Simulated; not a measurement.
## Electronic structure of CoSi$_{35}$ (cell with a defect) in real space

```
Co Si
1.0
    -5.77692    3.33531   -6.36502
     5.77692    3.33531   -6.36502
     0.00000   -6.67061   -6.36502
Co Si
1 35
Cartesian
  -1.9283 -1.1118 -6.0054
  -3.8475 2.2081 -5.9636
  1.9085 -1.1062 -5.9641
  0.0147 2.2283 -12.3275
  -0.0057 2.2085 -5.9631
  -0.0138 -4.4345 -5.9626
  -1.9274 -1.1110 -12.3233
  3.8510 2.2235 -5.9668
  1.9358 -1.1008 -12.3271
  -0.0225 -2.2114 -2.8140
  -1.9272 1.0894 -2.8131
  -1.9278 1.1049 -9.1189
  1.9439 1.1243 -9.1790
  1.9264 1.1130 -2.7788
  -3.8474 -2.2197 -9.1188
  -0.0080 -2.2204 -9.1186
  -0.0034 4.4492 -9.1444
  3.8496 -2.2264 -9.1435
  3.8495 2.2251 -10.1010
  1.9237 -1.1074 -16.3095
  -3.8493 2.2226 -9.9444
  -0.0060 2.2230 -9.9434
  -0.0004 -4.4435 -9.9435
  0.0007 2.2212 -16.3081
  -1.9272 -1.1118 -9.9466
  -1.9272 -1.1117 -16.3154
  1.9212 -1.1144 -9.9428
  -0.0051 4.4500 -13.1440
  3.8499 -2.2288 -13.1436
  -1.9269 1.0210 -6.7227
  1.9291 1.1159 -6.7791
  -3.8489 -2.2205 -13.1329
  2.0021 1.1559 -13.0879
  -0.0801 -2.1767 -6.7223
  -0.0066 -2.2207 -13.1335
  -1.9268 1.1075 -13.1328
```

Spin-polarised.

Theory: DFT PBE, scalar-relativistic, plane waves, PAW.

In a PAW calculation such maps are meaningful between the atoms, not at the nuclei.

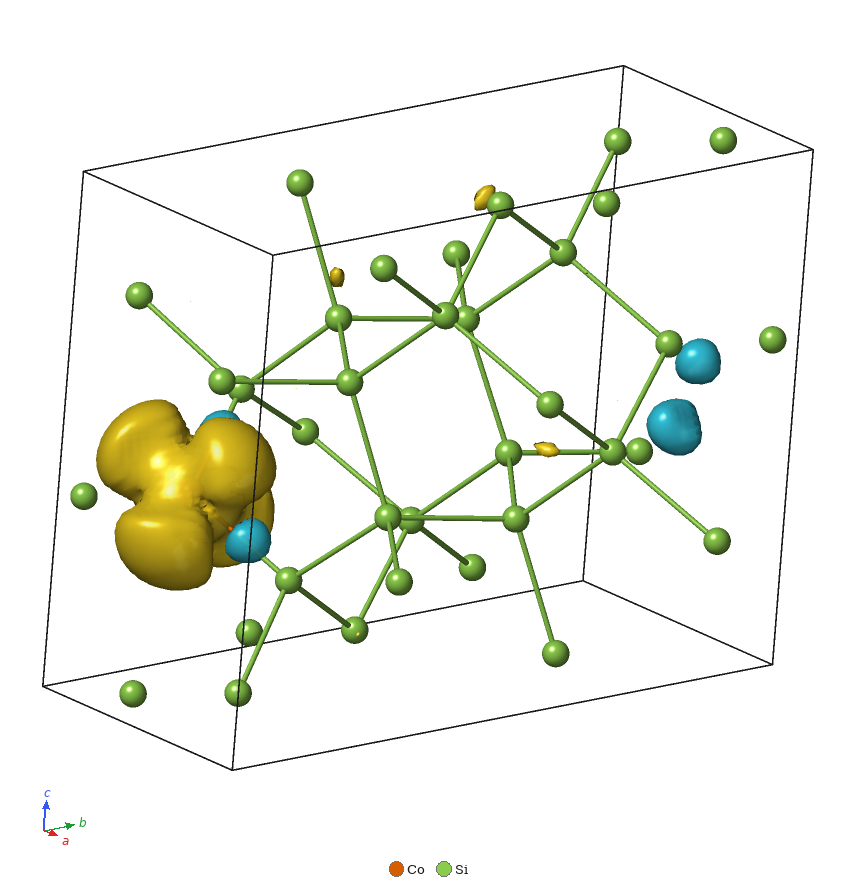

Figure 1. Isosurfaces of the magnetisation density (up minus down) at +0.008 (yellow) and −0.008 e/Å³ (cyan), seen slightly off an axis. Sticks mark near contacts.

> Which atoms carry the moments, and with what signs?

The largest spin moments sit on Co: +0.6 μB in one cell of 36 atoms: a single local moment. The cell of the calculation (36 atoms) carries 1.0 μB of net spin moment.

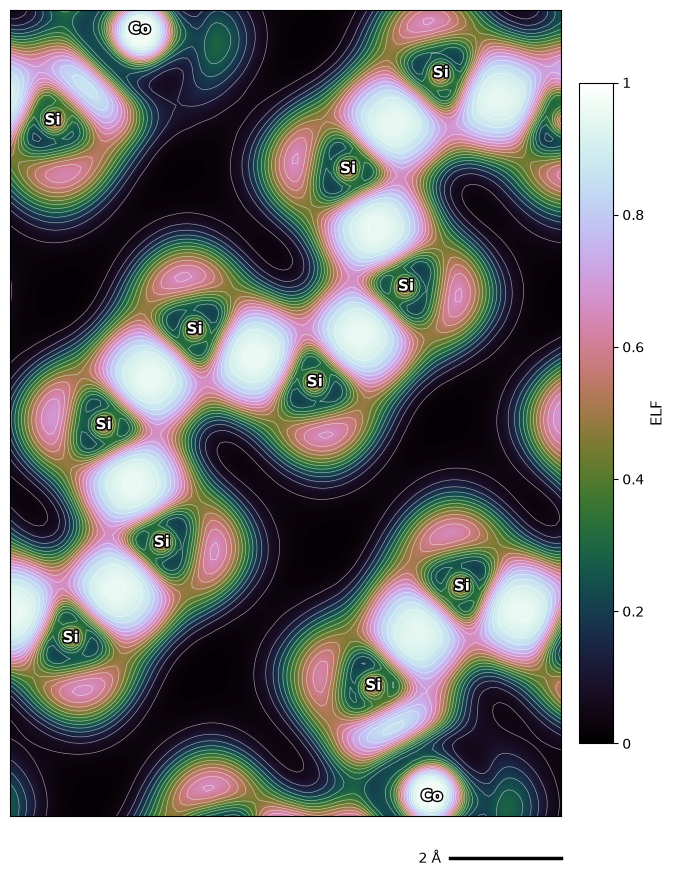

Figure 2. Electron localisation function on the (011̄) plane of the calculation cell.

> Describe what can be read from this map.

The section cuts through Co and Si sites.
Co–Si (2.27 Å): the ELF peaks at about 0.85 in the valence shell of Si, 0.9 Å from its nucleus, and is about 0.65 at the midpoint.
Si–Si (2.36 Å): the ELF peaks at about 0.95 between the atoms (a covalent bond).
The features right at Co lie inside the PAW spheres, where the map follows smoothed inner orbitals and isn't to be read closely.

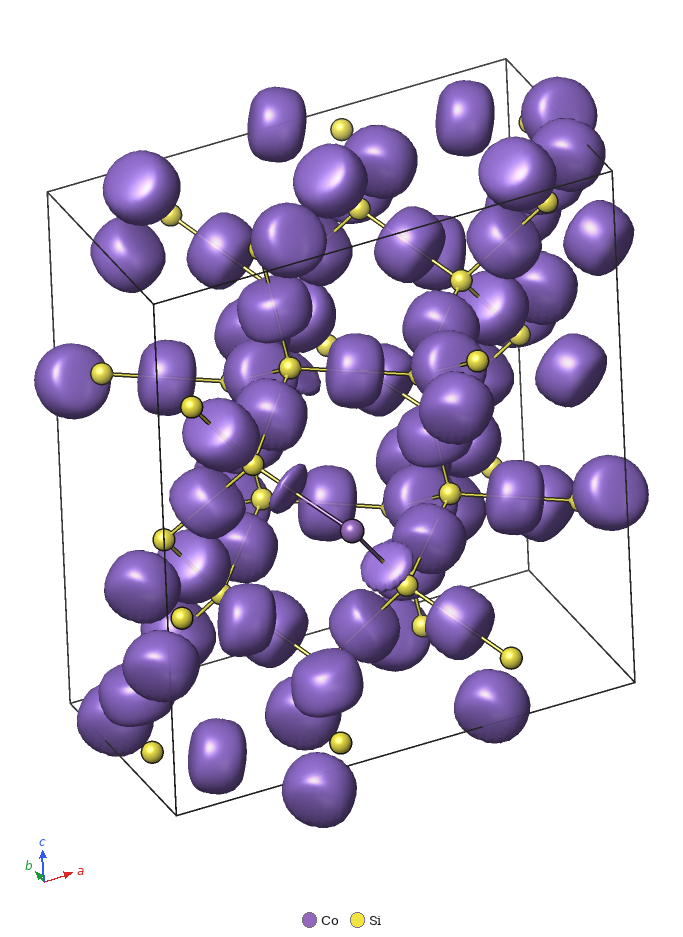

Figure 3. Isosurface of the ELF at 0.8 (purple), seen slightly off an axis. Core shells and regions of very low density are left out. Sticks mark near contacts.

> Where are the electrons localised?

The surface consists of 68 regions between bonded Si–Si atoms (shared pairs) and four lobes of the valence shell of Si pointing towards Co (polar bonds), counted in one cell of 36 atoms. Any copies at cell faces, edges or corners count once. Profiles from the grid: Co–Si (2.25 Å): the ELF peaks at about 0.85 in the valence shell of Si, 0.8 Å from its nucleus, and is about 0.65 at the midpoint.

Run time: the PBE relaxation behind this (36 atoms in its input) took 86 s on 4 threads of Intel Xeon 6975P-C (Granite Rapids), with a peak memory of 2.1 GiB. Command: `dft run input.yaml --threads 4 --pin off --max-ram 10240MiB --backend cpu --events-out ev --progress --plain --runs-dir out`. The host was shared, so the time is rough. The program was a development build.
